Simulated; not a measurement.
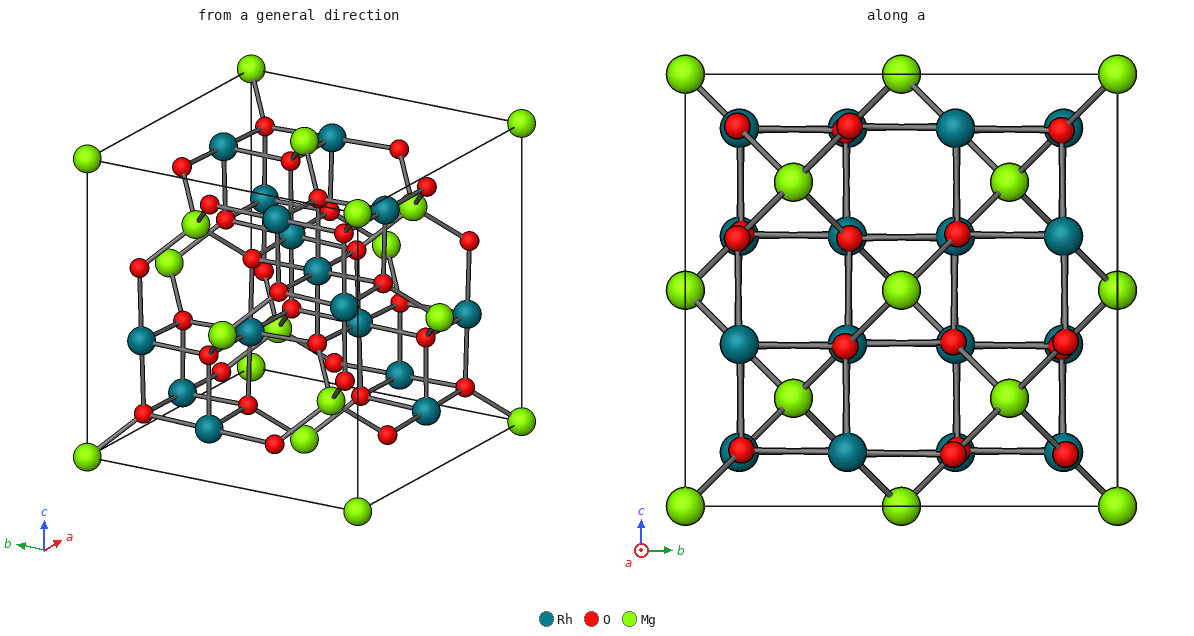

A ball-and-stick rendering, viewed from a general direction and along the a axis. The lines enclose the conventional unit cell; boundary atoms appear with their images.

Connected in the drawing: Mg–O up to 2.40 Å, O–Rh up to 2.62 Å (cut-off distances).

The composition is MgRh2O4.

Question: Identify the structure type.

Answer: Spinel.

Question: What are the neighbours of O?

Answer: Three Rh and one Mg.

Question: Describe the environment of the Mg atoms.

Answer: Each Mg has four O in a tetrahedral arrangement. Some metal-metal contacts may not be counted.

Question: What kind of network do the bonds form?

Answer: The bonds build a three-dimensional framework.

The picture shows a structure as deposited in the Crystallography Open Database, scaled to 98.1 % of the listed volume; the geometry isn't optimised. It was run through an electronic-structure code as a DFT input.

At this level of theory the cell isn't at rest (force components up to 0.9 eV/Å), so its distances can differ from those at equilibrium, the more so the softer the solid.

Cost: the run behind this (14 atoms in its input) needed 89 s of wall time on one thread (processor not recorded). The program was a development build.
